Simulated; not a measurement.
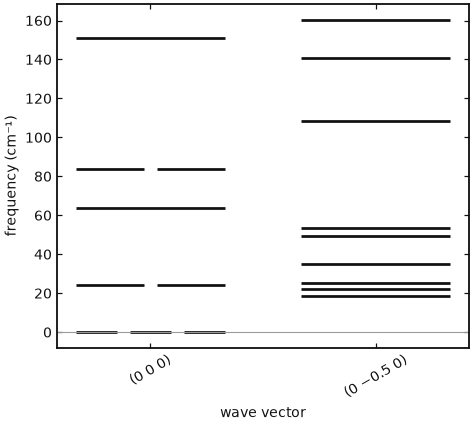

Plotted: phonon frequencies at several wave vectors (in fractions of the reciprocal vectors of the given cell). Imaginary frequencies are drawn as negative.

Method: harmonic phonon frequencies at the irreducible points of a q mesh with atoms at rest in the given cell, q in fractions of the reciprocal cell vectors, no long-range term at q = 0, imaginary frequencies are negative, the first points where there are many; plane waves with PAW datasets. Level: PBE, no spin polarisation.

Question: For which of these solids was it computed?
A. NaHg₂, P-3m1 (No. 164), 27.4 Å³/atom
B. TiAl₃, Pm-3m (No. 221), 15.8 Å³/atom
C. RbCaH₃, Pm-3m (No. 221), 18.7 Å³/atom

Answer: A, NaHg₂: modes from 0.0 to 160.4 cm⁻¹. The others give: RbCaH₃, modes from 0.0 to 1274.6 cm⁻¹; TiAl₃, modes from 0.0 to 347.8 cm⁻¹.

For NaHg₂, limits of the calculation: levels loosely converged; metal sensitive to the k mesh; vibrations at or below zero.

For TiAl₃, limits of the calculation: metal sensitive to the k mesh.

Cost: 3 timed runs behind this (PBE phonon) took 3.5 to 28 min of wall time each, on one thread of various Arm Neoverse and Intel Xeon processors. The hosts were shared, so the times are rough. The program was a development build.
